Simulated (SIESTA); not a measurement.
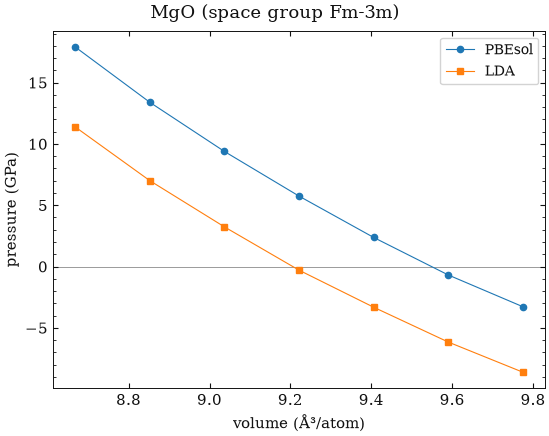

How it was computed, with SIESTA 5.4.2: DFT in numerical atomic orbitals with pseudopotentials, no spin polarisation; energies at scaled volumes of the given cell, shape and fractions fixed, counted from the fit's minimum, third-order Birch-Murnaghan fit. All runs: no spin polarisation.

- k mesh: 11×11×11
- occupations: Fermi–Dirac
- smearing width: 0.05 eV
- potentials: PseudoDojo 0.4 standard, converted to PSML, two zetas on semicore shells

**Figure.** Pressure against volume, with one curve for each functional, for MgO (space group Fm-3m).

The fitted equilibrium volumes, smallest first, are LDA 9.207, PBEsol 9.549 Å³/atom. The fitted bulk moduli, smallest first, are PBEsol 152.3, LDA 164.6 GPa. For PBEsol, the pressure falls from 17.90 GPa at volume 8.6681 Å³/atom to −3.28 GPa at 9.7747 Å³/atom, and changes sign near 9.55 Å³/atom. For LDA, the pressure falls from 11.38 GPa at volume 8.6681 Å³/atom to −8.62 GPa at 9.7747 Å³/atom, and changes sign near 9.21 Å³/atom.

Keep in mind: mulliken charges mean little with such far-reaching orbitals.

Wall-clock times with 2 atoms in the input: LDA single point (7 runs), 26 to 31 s each; PBEsol single point (7 runs), 27 to 32 s each; LDA equation of state, 3.3 min; PBEsol equation of state, 3.4 min. They ran on one thread of Arm Neoverse V2. Each time covers all that its run computed. The hosts were shared with other jobs, which can slow a run.
